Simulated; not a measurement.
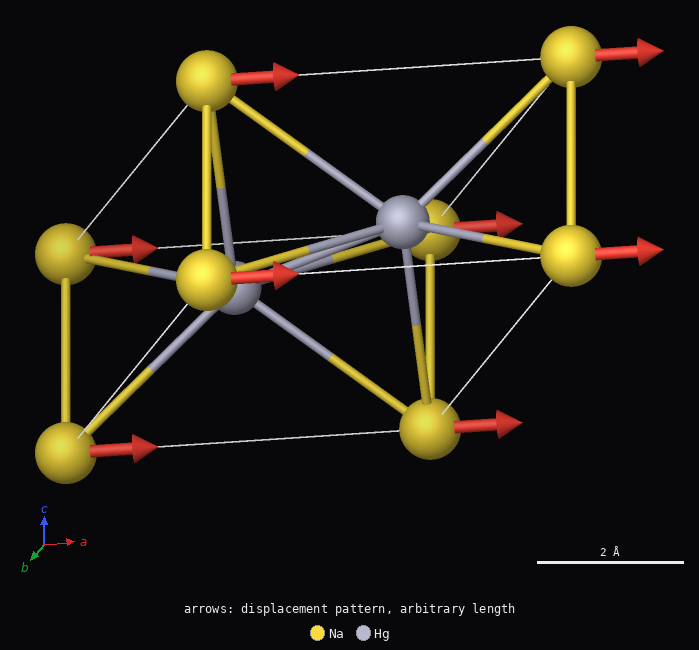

One vibrational mode of crystalline NaHg₂ at the zone centre. Displacements are drawn as red arrows; their common scale and sign are arbitrary. A ball-and-stick model of the cell of the calculation, seen from a free direction.

All numbers below come from DFT PBEsol, scalar-relativistic, plane waves, PAW. Settings: plane-wave cutoff 420 eV; k-point mesh 12 × 12 × 14; occupations fermi dirac; smearing width 0.15 eV; no spin polarisation.

The frequencies depend somewhat on the k-mesh and the smearing.

What mode is this, and where does it lie in the spectrum?

This is the E₁u mode (doubly degenerate; one member of the set is drawn) at 132 cm⁻¹, the highest optical level, infrared-active by symmetry. The Na sublattice moves against the Hg sublattice, along a; the kinetic energy is shared as Na 95 %, Hg 5 %. In this calculation the crystal has no gap, so free carriers would screen its infrared response.

A run of the PBEsol phonon calculation behind this needed 5.1 min on one thread of Arm Neoverse V1, with a peak memory of 1.7 GiB. The host was shared with other jobs. The program was a development build.
